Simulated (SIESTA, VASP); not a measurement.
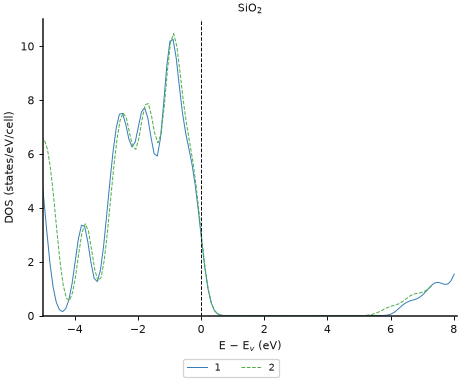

Total densities of states of SiO2, space group R32, 9 atoms in the primitive cell (a = 7.951 Å, c = 7.850 Å (hexagonal axes)), by two programs with one functional on the same cell. The DOS curves are built from the levels of the k mesh with Gaussians 0.55 eV wide, which also blur the band edges; ripples of that width can come from the mesh. Each is counted from its own valence-band top.

Which curve is which? The runs: LDA (SIESTA), LDA (VASP).

1 is LDA (SIESTA); 2 is LDA (VASP). LDA (SIESTA) gives a gap of 6.32 eV and LDA (VASP) gives a gap of 5.54 eV.

Settings. LDA (SIESTA): PseudoDojo 0.4 standard (LDA files), DZP (energy shift 0.003 Ry) basis, no spin polarisation, no spin-orbit coupling, 5×5×5 k mesh, Fermi-Dirac smearing of 0.05 eV (SIESTA). LDA (VASP): VASP PAW LDA potentials, release 64 (Si, O), no spin polarisation, no spin-orbit coupling, 6×6×6 k mesh, 520 eV cutoff, Gaussian smearing of 0.02 eV (VASP 6.6.1).

Gaps are the smallest over all k points computed. LDA, GGA and most meta-GGA functionals understate gaps. The usual form of SiO2 is α-quartz. LDA (SIESTA): the basis of atomic orbitals isn't converged, which shifts gaps and empty levels.

Wall times: LDA band structure in SIESTA, 85 s on one thread of Arm Neoverse V1. The hosts were shared with other jobs.
